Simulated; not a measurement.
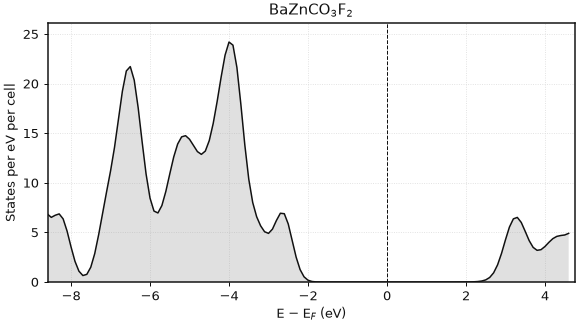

Density of states. Energies are counted from the Fermi level. The DOS curve is built from the levels of the k mesh with Gaussians 0.55 eV wide, which also blur the band edges; ripples of that width can come from the mesh.

The input:

```
crystal:
  lattice:
    - [4.8519740908, 0.0, 0.0]
    - [-2.4259870454, 4.2019328211, 0.0]
    - [0.0, 0.0, 9.8121604829]
  atoms:
    - { symbol: Ba, position: [0.0, 0.0, 0.0] }
    - { symbol: Ba, position: [0.0, 0.0, 0.5] }
    - { symbol: Zn, position: [0.3333333333, 0.6666666667, 0.25] }
    - { symbol: Zn, position: [0.6666666667, 0.3333333333, 0.75] }
    - { symbol: C, position: [0.6666666667, 0.3333333333, 0.25] }
    - { symbol: C, position: [0.3333333333, 0.6666666667, 0.75] }
    - { symbol: O, position: [0.6223363473, 0.7259614058, 0.75] }
    - { symbol: O, position: [0.8963749415, 0.6223363473, 0.25] }
    - { symbol: O, position: [0.1036250585, 0.3776636527, 0.75] }
    - { symbol: O, position: [0.3776636527, 0.2740385942, 0.25] }
    - { symbol: O, position: [0.2740385942, 0.8963749415, 0.75] }
    - { symbol: O, position: [0.7259614058, 0.1036250585, 0.25] }
    - { symbol: F, position: [0.6666666667, 0.3333333333, 0.9543108894] }
    - { symbol: F, position: [0.3333333333, 0.6666666667, 0.4543108894] }
    - { symbol: F, position: [0.6666666667, 0.3333333333, 0.5456891106] }
    - { symbol: F, position: [0.3333333333, 0.6666666667, 0.0456891106] }
kpoints:
  mp_grid: { grid: [6, 6, 4] }
  band_path:
    path:
      - [[0.0, 0.0, 0.0], [0.5, 8.107730519132e-17, 0.0], [0.3333333333333, 0.3333333333333, 0.0], [0.0, 0.0, 0.0], [0.0, 0.0, 0.5], [0.5, 8.107730519132e-17, 0.5], [0.3333333333333, 0.3333333333333, 0.5], [0.0, 0.0, 0.5]]
      - [[0.5, 8.107730519132e-17, 0.5], [0.5, 8.107730519132e-17, 0.0]]
      - [[0.3333333333333, 0.3333333333333, 0.5], [0.3333333333333, 0.3333333333333, 0.0]]
    npoints: 10
hamiltonian:
  xc: pbe
scf:
  occupations: { method: fermi_dirac, width: 0.02 }
  n_extra_bands: 8
output:
  forces: true
  stress: true
  eigenvalues: true
  write_density: true
  write_potential: true
  elf: true
  volumetric_format: npy
```

System: BaZnCO$_{3}$F$_{2}$, space group P6_3/m (No. 176), 16 atoms in the cell, relaxed with r2SCAN.

Computed with an electronic-structure code: PBE, built-in PAW set, no spin polarisation, no spin-orbit coupling, 6×6×4 k mesh, 420 eV cutoff, Fermi-Dirac smearing of 0.02 eV.

Is there a gap at the Fermi level, and how wide?

There is a gap; over the k points computed it is 5.10 eV.

LDA, GGA and most meta-GGA functionals understate gaps. The cell is at 5 GPa in this functional. The cell comes from a database of computed structures, and whether it is the stable form of this composition wasn't checked.

Run time: the PBE band structure behind this (16 atoms in its input) took 3.4 s on one NVIDIA H100 GPU, with 2 threads of AMD EPYC 7R13 (Zen 3). The host was shared with other jobs. The program was a development build.
